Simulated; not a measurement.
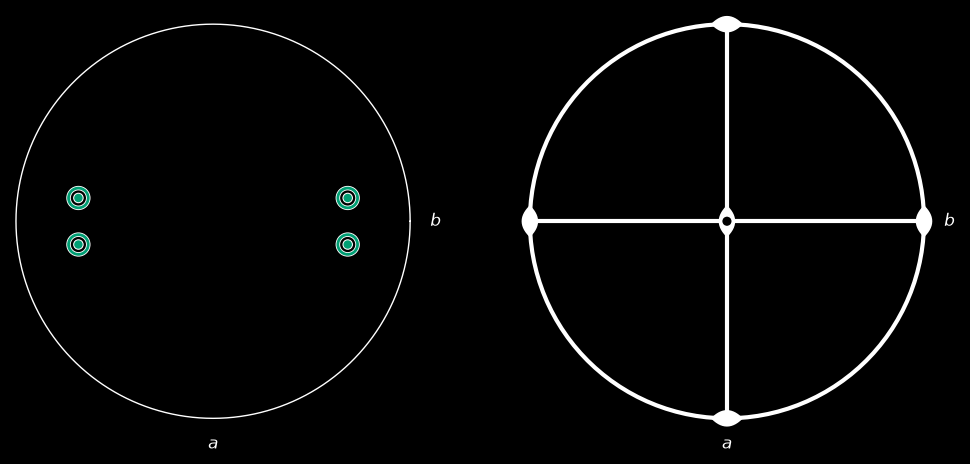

Stereographic projection: filled dots lie in the upper hemisphere, open rings in the lower; heavy lines are mirror planes (a heavy rim: a mirror in the plane of the page); lens, triangle, square and hexagon are 2-, 3-, 4- and 6-fold axes, a lens in an open square is −4, a triangle in an open hexagon −6; thin dashed diameters join the ends of axes that lie in the page; a small open circle marks inversion. The c axis points at the viewer. Left: one general form; right: the symmetry elements. Computed from the symmetry operations of a computed or model structure of composition Ag2PdO2.

Which point group is this?

Answer. mmm (D2h), order 8, orthorhombic system: three twofold axes, three mirror planes, an inversion centre.

Can such a crystal be piezoelectric, pyroelectric or chiral?

Answer. It is centrosymmetric, so neither piezoelectric nor pyroelectric; it is not chiral.

Run time: the LDA single point behind this (5 atoms in its input) lasted 15 s of wall time on one thread of Arm Neoverse N1. The host was shared with other jobs. The program was a development build.
